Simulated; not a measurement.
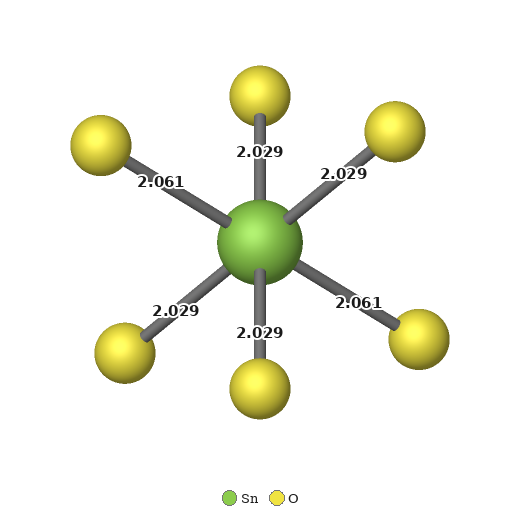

The surroundings of site Sn1 (at 0.000, 0.000, 0.000) in Sr2SnO4 in space group I4/mmm, with bond lengths in Å.

The cell is taken from the end point of a relaxation with DFT PBEsol, scalar-relativistic, plane waves, PAW.

```
Sr Sn O
1.0
     4.05897    0.00000    0.00000
     0.00000    4.05897    0.00000
     0.00000    0.00000   12.51989
Sr Sn O
4 2 8
Direct
  0.00000 0.00000 0.35398
  0.50000 0.50000 0.14602
  0.50000 0.50000 0.85398
  0.00000 0.00000 0.64602
  0.00000 0.00000 0.00000
  0.50000 0.50000 0.50000
  0.00000 0.00000 0.16459
  0.50000 0.50000 0.33541
  0.50000 0.00000 0.00000
  0.00000 0.50000 0.00000
  0.50000 0.50000 0.66459
  0.00000 0.00000 0.83541
  0.00000 0.50000 0.50000
  0.50000 0.00000 0.50000
```

Bond valence s = exp((R0 − d)/b), R0 fitted to published crystal structures with b = 0.37 Å; R0 in Å: Sn4+–O 1.887.

Question: Calculate the bond-valence sum of Sn1 from the bonds drawn.

Answer: 4 × 0.681 + 2 × 0.625 = 3.97 v.u., against a formal valence of 4: a close match.

Further R0 (Å): Sr2+–O 2.105.

Question: And over the whole structure?

Answer:
| site | x, y, z | formal valence | bond-valence sum | difference |
| --- | --- | --- | --- | --- |
| Sr1 | 0.000, 0.000, 0.354 | +2 | 1.73 | -0.27 |
| Sn1 | 0.000, 0.000, 0.000 | +4 | 3.98 | -0.02 |
| O1 | 0.000, 0.000, 0.165 | −2 | 1.61 | -0.39 |
| O2 | 0.500, 0.000, 0.000 | −2 | 2.11 | 0.11 |

These sums include all anions within 5 Å. The global instability index (root mean square of the differences over all atoms) is 0.26 v.u.: above 0.2, which by the usual rule of thumb marks a strained structure, or a parameter that doesn't suit the bond.

Timing: the PBEsol elastic-constant run behind this (7 atoms in its input) needed 6.3 min on 2 threads of AMD EPYC 7R43 (Zen 3), with a peak memory of 0.85 GiB. Launch command: `dft run input.yaml --threads 2 --pin off --max-ram 7168MiB --backend cpu --events-out ev --progress --plain --runs-dir out`. The host was shared with other jobs. The program was a development build.
